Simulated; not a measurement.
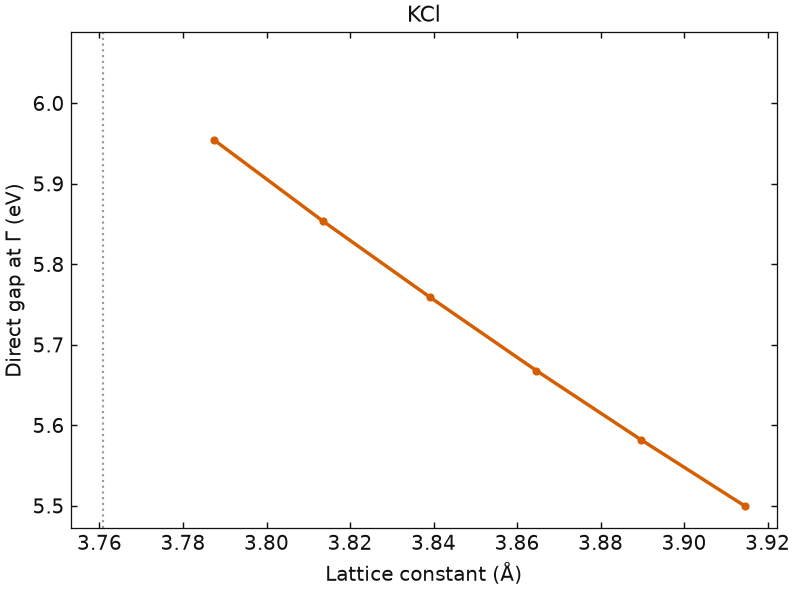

Direct gap at Γ. One run is left out (dotted line).

System: CsCl-type KCl, space group Pm-3m (No. 221), 2 atoms in the cell. The cell is scaled uniformly. Method: r2SCAN, all-electron LAPW, no spin polarisation, no spin-orbit coupling, 7×7×7 k mesh.

```csv
cell,Γ (eV),pressure (GPa)
a = 3.787 Å,5.96,−0.3
a = 3.813 Å,5.85,−0.7
a = 3.839 Å,5.76,−1.1
a = 3.865 Å,5.67,−1.4
a = 3.890 Å,5.58,−1.7
a = 3.914 Å,5.50,−1.9
```

Question: What does the missing run, at a = 3.761 Å, give?

Answer: A fit through the other points against the logarithm of the volume gives 6.05 eV at Γ (a straight line). The run itself gives 6.06 eV, within 0.01 eV of the estimate.

The smallest gap over all k points computed is 5.87, 5.76, 5.67, 5.57, 5.49, 5.40 and 5.33 eV in turn; it lies up to 0.19 eV under the lowest value plotted. LDA, GGA and most meta-GGA functionals understate gaps. The usual form of KCl is rocksalt. A mesh with an odd division misses points of the zone boundary, where a smaller gap can lie.

Run times: 7 timed runs behind this (r2SCAN single point; inputs of 2 atoms) took 1.9 to 2.1 s of wall time each (median 2 s), on one thread of AMD EPYC 9R45 (Zen 5). The hosts were shared, and the program was a development build.
